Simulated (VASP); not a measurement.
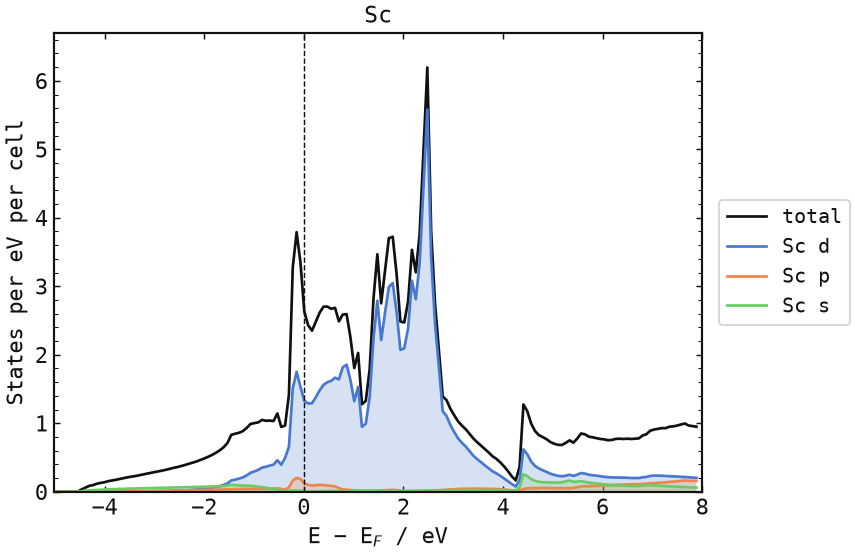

Density of states. Energies are counted from the Fermi level. The partial curves are projected inside the PAW spheres; the rest of the total lies in parts that aren't drawn and between the spheres.

System: Sc, space group I4/mmm, 1 atom in the primitive cell; a = 3.758 Å, c = 4.761 Å (tetragonal axes).

Computed with VASP 6.6.1: PBE, VASP PAW PBE potentials, release 64 (Sc_sv), collinear spin, typed start, no spin-orbit coupling, 12×12×12 k mesh in the self-consistent step, 520 eV cutoff, Fermi-Dirac smearing of 0.05 eV.

Metal or insulator, and how many states lie at the Fermi level?

Answer. It is a metal. The density of states is about 2.9 per eV and cell at the Fermi level (mean within 0.1 eV) and changes fast nearby: within 0.3 eV it runs from 1.4 to 3.8 per eV and cell.

Which states dominate at the Fermi level?

Answer. By projected weight, the states within 0.3 eV of the Fermi level are Sc d almost alone (inside the spheres).

Where is the tallest peak in the window, and which states make it?

Answer. The tallest peak in the window is at 2.5 eV; by projected weight it is Sc d almost alone (inside the spheres).

The density of states was taken on a 18×18×18 mesh with the tetrahedron method. This isn't the form of Sc at room conditions, which is hcp.

The VASP run behind this took 4.2 min of wall time on one MPI rank of Intel Xeon 6975P-C (Granite Rapids). The command was `mpirun -np 1 vasp_std > vasp.out`. The host was shared, so the time is rough.
